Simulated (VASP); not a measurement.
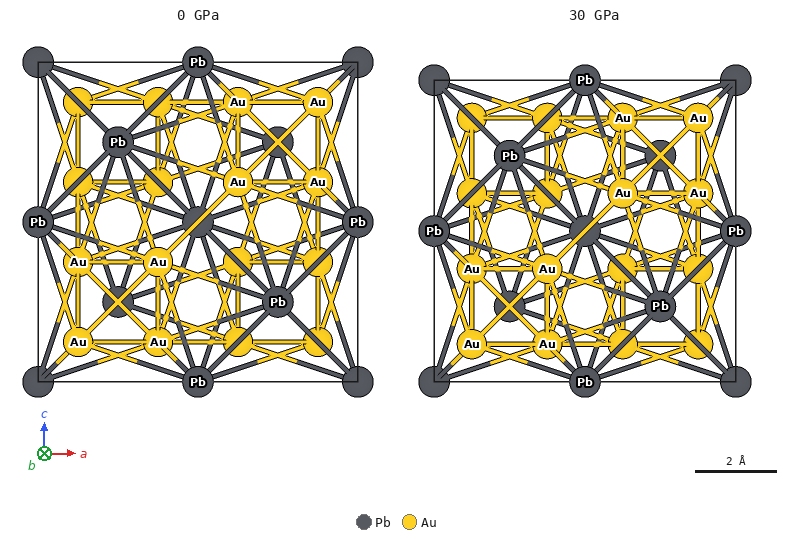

A crystal of PbAu2 (set up in Fd-3m), relaxed (cell and atoms) at several target pressures. The picture shows the first and the last member. A ball-and-stick model of the conventional cell (4 times the calculation's cell), seen along the b axis. Lengths and directions refer to the drawn axes.

Computed with VASP 6.6.1: PBEsol, VASP PAW PBE potentials, recommended. Settings: plane-wave cutoff 600 eV; k-point mesh 5 × 5 × 5; occupations fermi-dirac; smearing width 0.05 eV; no spin polarisation.

```tsv
pressure (GPa)	volume (Å³/atom)	a (Å)
0	20.961	7.953
2	?	?
5	20.118	7.845
10	19.444	7.756
20	18.403	7.615
30	17.616	7.505
```

### Estimate the missing row from the others, and compare with the calculation.

Murnaghan's form V = V₀(1 + B′P/B₀)^(−1/B′), with V₀ = 20.961 Å³ from the row at zero pressure, fits the other rows with B₀ = 111 GPa and B′ = 4.80 (largest miss 0.010 Å³). At 2 GPa it gives 20.961 × (1 + 4.80 × 2/111)^(−1/4.80) = 20.602 Å³ per atom. The calculation gives 20.594 Å³/atom (a = 7.907 Å). The estimate is 0.008 Å³/atom too high. From the first member to the last: Pb–Pb 3.444 → 3.250 Å, Au–Pb 3.297 → 3.112 Å, Au–Au 2.812 → 2.654 Å.

The whole series:

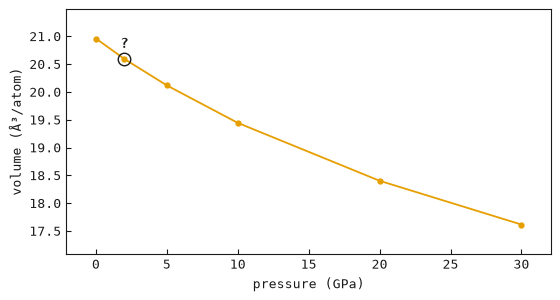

Cost: 6 timed runs behind this (PBEsol cell relaxation; inputs of 6 atoms) took 2.5 to 6 min of wall time each (median 3.7 min), on one MPI rank of Intel Xeon Platinum 8488C (Sapphire Rapids). Launch command: `mpirun -np 1 vasp_std > vasp.out`. The hosts were shared, so the times are rough.
